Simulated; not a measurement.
System: SiO₂.

Input

```
crystal:
  lattice:
    - [4.9283600391, 0.0, -0.0229155805]
    - [0.0, 8.2001449859, 0.0]
    - [-2.4437899061, 0.0, 4.4221226697]
  atoms:
    - { symbol: Si, position: [0.5721146332, 0.9384106299, 0.3276254939] }
    - { symbol: Si, position: [0.4278853668, 0.4384106299, 0.6723745061] }
    - { symbol: Si, position: [0.2444565047, 0.0640901735, 0.6723126247] }
    - { symbol: Si, position: [0.7555434953, 0.5640901735, 0.3276873753] }
    - { symbol: O, position: [0.8776979966, 0.0503331901, 0.4365746569] }
    - { symbol: O, position: [0.1223020034, 0.5503331901, 0.5634253431] }
    - { symbol: O, position: [0.307562539, 0.0012344335, -4.41693e-05] }
    - { symbol: O, position: [0.5589143011, 0.4521819493, 0.4366553665] }
    - { symbol: O, position: [0.345864274, 0.2512506237, 0.691743322] }
    - { symbol: O, position: [0.692437461, 0.5012344335, 1.0000441693] }
    - { symbol: O, position: [0.4410856989, 0.9521819493, 0.5633446335] }
    - { symbol: O, position: [0.654135726, 0.7512506237, 0.308256678] }
kpoints:
  mp_grid: { grid: [4, 2, 4] }
  band_path:
    path:
      - [0.0, 0.0, 0.0]
      - [0.0, 0.0, -0.4999999998]
      - [-0.3439345198, 0.0, -0.3280244829]
      - [-0.6560654802, 0.0, 0.3280484906]
      - [0.0, -0.5, 0.0]
      - [-0.6560654802, -0.5, 0.3280484906]
      - [-0.3439345198, -0.5, -0.3280244829]
      - [0.0, -0.5, -0.4999999998]
      - [-0.5, 0.0, 1.20039e-05]
      - [0.0, 0.0, 0.177083]
    npoints: 1
hamiltonian:
  xc: hse06
scf:
  occupations: { method: fixed }
  n_extra_bands: 7
output:
  forces: true
  stress: true
  eigenvalues: true
  write_density: true
  write_potential: true
  elf: true
  volumetric_format: npy
```

Below, planes, directions and counts refer to the conventional cell (a = 4.93 Å, b = 8.82 Å, c = 8.20 Å, α = 90.00°, β = 90.00°, γ = 90.00°).

Space group C222₁ (the run itself found P21); a cell that goes back to a database of computed crystals (as listed there, or changed since), not necessarily the ambient phase; started from the database structure prototype, which need not be the ambient phase.

Theory: DFT, HSE06, plane waves, PAW.

Predict the valence pseudo-density and electron localisation function between the atoms.

Si–O (1.61 Å): ρ is about 1.3 e/Å³ halfway; the ELF peaks at about 0.85 between the atoms: a polar covalent bond.

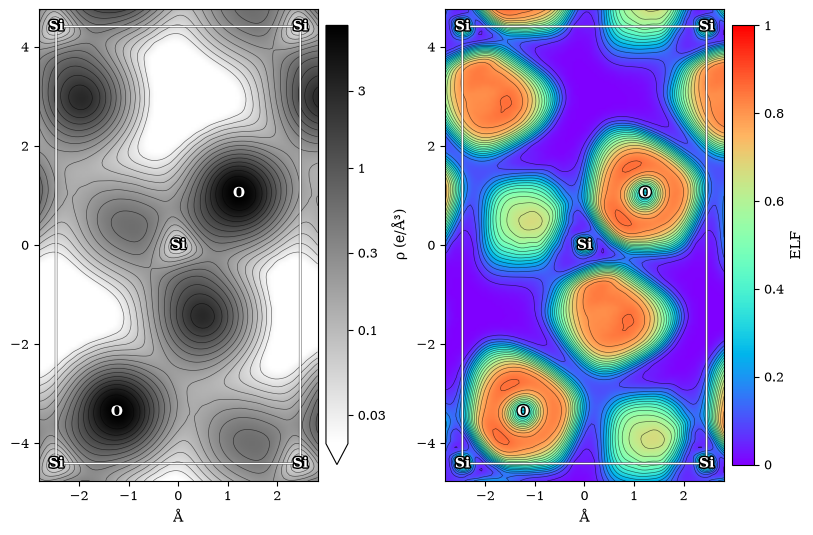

Computed valence pseudo-density and electron localisation function on the (001) plane of the conventional cell, in this order. Atoms just off the plane (O, 0.5 Å away) can leave unmarked features too.

The density is the valence pseudo-density of a PAW calculation; it isn't the true density close to the nuclei.

The HSE06 single point behind this (12 atoms in its input) needed 47 s of wall time on one NVIDIA H100 GPU, with 2 threads of AMD EPYC 7R13 (Zen 3). The host was shared, so the time is rough. The program was a development build.
